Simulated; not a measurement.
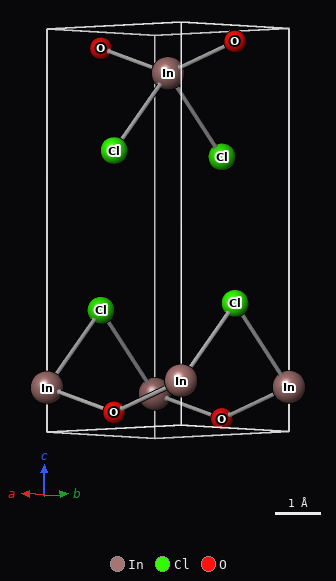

Lattice vibrations of a crystal of InClO, at the zone centre. A ball-and-stick model of the cell of the calculation, seen from a free direction.

All numbers below come from an electronic-structure code, DFT PBE, scalar-relativistic, plane waves, PAW. Set-up: plane-wave cutoff 420 eV; k-point mesh 8 × 8 × 4; occupations fixed; no spin polarisation.

Frequencies are those without the non-analytic (LO–TO) term.

Question: List the optical modes.

Answer: The calculation's cell holds 6 atoms, so there are 15 optical modes, in 15 levels. The optical modes span 3B₃g + 2B₂u + 3B₂g + 3A_g + 2B₃u + 2B₁u. No level is unstable.

```csv
level,symmetry,frequency (cm⁻¹),activity
1,B₃g,69,Raman-active
2,B₂u,81,infrared-active
3,B₂g,87,Raman-active
4,A_g,147,Raman-active
5,B₃g,147,Raman-active
6,B₃u,151,infrared-active
7,B₂g,162,Raman-active
8,B₁u,264,infrared-active
9,B₃u,272,infrared-active
10,A_g,280,Raman-active
11,A_g,334,Raman-active
12,B₂g,400,Raman-active
13,B₂u,425,infrared-active
14,B₁u,432,infrared-active
15,B₃g,583,Raman-active
```

The displacement patterns, 6 of the levels:

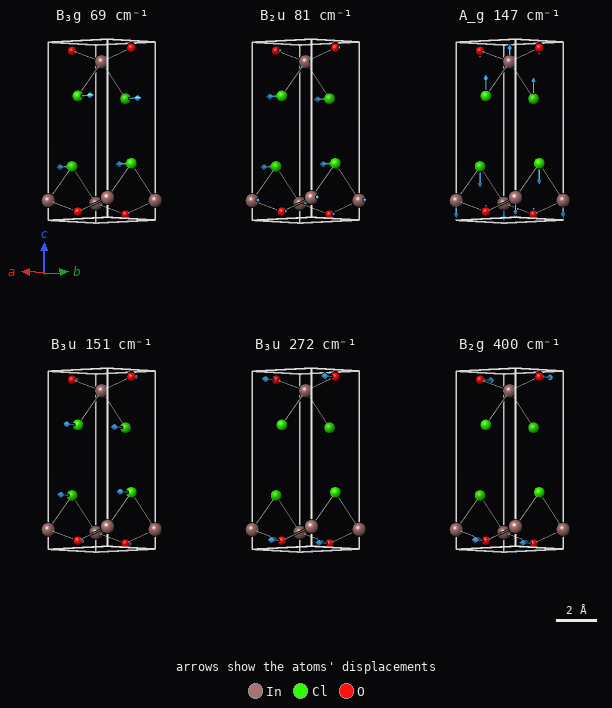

The PBE phonon run behind this took 3.9 min (wall time) on 4 threads (processor not recorded). The program was a development build.
